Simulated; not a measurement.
**Energy of Ta$_{2}$O$_{5}$ along a strain of the cell**

System: Ta$_{2}$O$_{5}$ (I4/mmm, 7 atoms in the cell).
Method: DFT r2SCAN, scalar-relativistic, plane waves, PAW, no spin polarisation.

The 7 runs differ only in the geometry, by a strain of the cell at fixed fractional positions. Against run 4, the strain is εxx = η and εyy = η. The structure derives from a Materials Project entry.

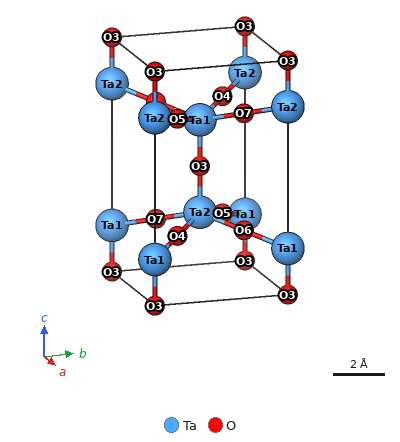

Figure 1. The structure of run 4 (ball-and-stick view of the cell 2 times as large as that of the calculation, set on its symmetry axes, seen slightly off an axis; atoms are numbered from 1 in the order of the input). An atom can appear more than once, as a periodic image.

### Input of run 4
```yaml
crystal:
  lattice:
    - [-2.7547336875, 2.7547336875, 4.775710604]
    - [2.7547336875, -2.7547336875, 4.775710604]
    - [2.7547336875, 2.7547336875, -4.775710604]
  atoms:
    - { symbol: Ta, position: [0.197247231, 0.197247231, 0.0] }
    - { symbol: Ta, position: [0.802752769, 0.802752769, 0.0] }
    - { symbol: O, position: [0.0, 0.0, 0.0] }
    - { symbol: O, position: [0.5, 0.0, 0.0] }
    - { symbol: O, position: [0.0, 0.5, 0.0] }
    - { symbol: O, position: [0.0, 0.0, 0.5] }
    - { symbol: O, position: [0.5, 0.5, 0.5] }
basis:
  ecutwfc: 500
kpoints:
  mp_grid: { grid: [8, 8, 8] }
hamiltonian:
  xc: r2scan
scf:
  occupations: { method: gaussian, width: 0.05 }
output:
  forces: true
  stress: true
  eigenvalues: true
```

Command:
```bash
dft run input.yaml --threads 2 --pin off --max-ram 5120MiB --backend cpu --events-out ev --progress --plain --runs-dir out
```

Lattice vectors (Å) and fractional positions of run 4:
```
  -2.754734    2.754734    4.775711
   2.754734   -2.754734    4.775711
   2.754734    2.754734   -4.775711
Ta  0.197247  0.197247 -0.000000
Ta  0.802753  0.802753  0.000000
O   0.000000  0.000000  0.000000
O   0.500000  0.000000 -0.000000
O  -0.000000  0.500000  0.000000
O  -0.000000 -0.000000  0.500000
O   0.500000  0.500000  0.500000
```

Run 2 differs from it as follows:
```diff
-    - [-2.7547336875, 2.7547336875, 4.775710604]
-    - [2.7547336875, -2.7547336875, 4.775710604]
-    - [2.7547336875, 2.7547336875, -4.775710604]
+    - [-2.5579669956, 2.5579669956, 4.775710604]
+    - [2.5579669956, -2.5579669956, 4.775710604]
+    - [2.5579669956, 2.5579669956, -4.775710604]
```

### Results, with one run withheld

```tsv
run	strain parameter η (%)	free energy per atom, from the lowest run given (meV)	pressure (GPa)	gap on the mesh (eV)
1	−9.5238	137.39	24.78	2.36
2	−7.1429	?	?	?
3	−2.3810	0.00	−8.25	2.02
4	0.0000	94.88	−14.45	1.88
5	2.3810	237.41	−19.00	1.74
6	3.5714	323.18	−20.76	1.67
7	4.7619	417.04	−22.23	1.58
```

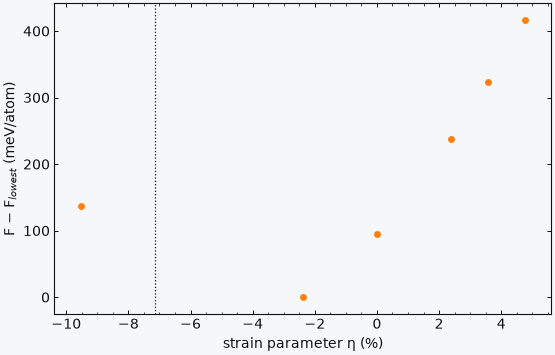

Figure 2. Free energy per atom of the runs given; the dotted line marks run 2.

Estimate the energy of run 2 from the others.

A cubic polynomial in the coordinate, fitted to the 6 runs given, misses them by at most 0.43 meV per atom. With x = η + 0.1984, it reads F = 84.56 + 49 x + 4.4025 x² − 0.1565 x³ (meV per atom). At run 2 it gives 9.01 meV per atom, and the run itself gives 5.18. The fit has its minimum at η = −4.6884 %. The fit misses that run by 3.83 meV per atom. The gap on the mesh goes, without turning, from 2.36 eV in run 1 to 1.58 eV in run 7; run 2 has 2.27 eV. These are gaps of this functional on this mesh, which can miss the band edges; they aren't the measured gap.

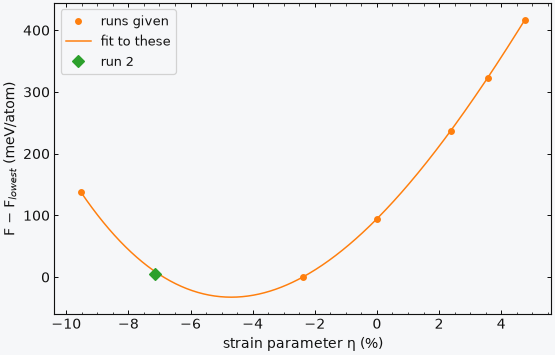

Figure 3. The fit and the withheld run.

### Output, shortened to warnings, some set-up lines, iterations and results (run 2)
```
Basis set: ecut = 500 eV, 3145 PW (Γ), exchange–correlation on 180×180×180 points (64 copies of the dense FFT grid, shifted against one another)
Symmetry: 16 space group operations
k-points: 59 of 512
Initial density: superposition of atomic densities (neutral atoms: chi_scale 0, normalization atom), corrected by the library's trained network
[...]
SCF iter   1: F=—  HF=-22738.559064 eV  |F-HF|=—  |Δ(HF+E_count)|=         —  Δρ=9.69e-3  dr2=1.15e-1  dr2_τ=5.51e-1  ethr=1.77e-3  ⟨swp⟩=6.1  Hψ=8452  notcnv=0
SCF iter   2: F=—  HF=-22738.658335 eV  |F-HF|=—  |Δ(HF+E_count)|=   9.93e-2  Δρ=5.11e-3  dr2=1.24e-2  dr2_τ=6.13e-3  ethr=2.05e-4  ⟨swp⟩=2.1  Hψ=3999  notcnv=0  defer=134
SCF iter   3: F=—  HF=-22738.662126 eV  |F-HF|=—  |Δ(HF+E_count)|=   3.79e-3  Δρ=2.26e-3  dr2=3.97e-3  dr2_τ=3.96e-4  ethr=2.22e-5  ⟨swp⟩=2.8  Hψ=2932  notcnv=0  defer=75
SCF iter   4: F=—  HF=-22738.663580 eV  |F-HF|=—  |Δ(HF+E_count)|=   1.45e-3  Δρ=4.22e-4  dr2=2.92e-4  dr2_τ=2.78e-5  ethr=7.09e-6  ⟨swp⟩=2.0  Hψ=3005  notcnv=0  defer=75
SCF iter   5: F=—  HF=-22738.663777 eV  |F-HF|=—  |Δ(HF+E_count)|=   1.97e-4  Δρ=2.37e-4  dr2=1.03e-4  dr2_τ=7.66e-6  ethr=5.22e-7  ⟨swp⟩=2.0  Hψ=2976  notcnv=0  defer=75
SCF iter   6: F=—  HF=-22738.663905 eV  |F-HF|=—  |Δ(HF+E_count)|=   1.28e-4  Δρ=6.84e-5  dr2=1.20e-5  dr2_τ=6.71e-7  ethr=1.84e-7  ⟨swp⟩=2.0  Hψ=2948  notcnv=0  defer=75
SCF iter   7: F=—  HF=-22738.664061 eV  |F-HF|=—  |Δ(HF+E_count)|=   1.56e-4  Δρ=1.34e-5  dr2=4.23e-7  dr2_τ=1.60e-8  ethr=2.14e-8  ⟨swp⟩=2.0  Hψ=2765  notcnv=0  defer=75
SCF iter   8: F=-22738.664062 eV  HF=-22738.664062 eV  |F-HF|=2.19e-8  |Δ(HF+E_count)|=   8.85e-7  Δρ=2.92e-6  dr2=1.17e-8  dr2_τ=1.27e-9  ethr=1.79e-10  ⟨swp⟩=9.6  Hψ=9243  …
SCF 1 converged in 8 iterations: F = -22738.664062 eV  dr2 = 1.17e-8
SCF converged after 8 iterations
Free energy (F): -22738.664062 eV
Harris-Foulkes:  -22738.664062 eV  (|F-HF|=2.19e-8)
Internal energy: -22738.664062 eV  (E = F + TS)
E sigma→0 (E₀):  -22738.664062 eV
Fermi energy:    5.730190 eV
--- Per-component energies (eV) ---
  E_band       = -754.270686
  E_kinetic    = 1617.767140
  E_local      = -5726.356024  (includes V_loc(G=0)·N_el)
  E_nonlocal   = 270.451984
  E_hartree    = 2214.060232
  E_xc         = -774.117426
  E_vxc        = -970.653120  (∫ρ·V_xc dr)
  E_paw        = -17650.082537  (= ΣΔE_a)
  E_vpaw       = -430.717177  (= ΣTr[D̂ρ^β])
  E_aug_tail   = 0.005506  (compensation charges beyond the density's cutoff)
  E_vtau       = 57.114176  (kinetic-family band-sum trace: ∫τ·v_τ [+ j·A + Jᵃ·Aᵃ] dr)
  E_ewald      = -2688.720673
  E_core_change = -1.672265  (= ΣΔE_core)
  E_smearing   = -0.000000  (= −TS)
  E_closure    = -0.000000  (closes the sum)
  Σ components = -22738.664062   (vs F -22738.664062, Δ=0.00e0)
--- Forces (eV/Å), atoms counted from 1 ---
  atom   1  Ta     0.00000000    -0.00000000    -1.57966568
  atom   2  Ta     0.00000000    -0.00000000     1.57966568
  atom   3  O     -0.00000000     0.00000000     0.00000000
  atom   4  O      0.00000000     0.00000000    -0.00000000
  atom   5  O      0.00000000    -0.00000000     0.00000000
  atom   6  O      0.00000000     0.00000000     0.00000000
  atom   7  O      0.00000000     0.00000000     0.00000000
  max |Σ_I F_I| component: 1.04e-17 eV/Å
--- Stress (GPa, compression-positive) ---
       14.512612       0.000000       0.000000
        0.000000      14.512612       0.000000
       -0.000000      -0.000000       3.383476
  P = ⅓ Tr σ = 10.8029 GPa (108.029 kbar)
```

Notes: Spin–orbit coupling is left out, which matters for Ta.

Timing: 7 timed runs behind this (r2SCAN single point; inputs of 7 atoms) took 6.7 to 8.8 s of wall time each (median 8.2 s), on 2 threads of Intel Xeon 6975P-C (Granite Rapids). The hosts were shared, and the program was a development build.
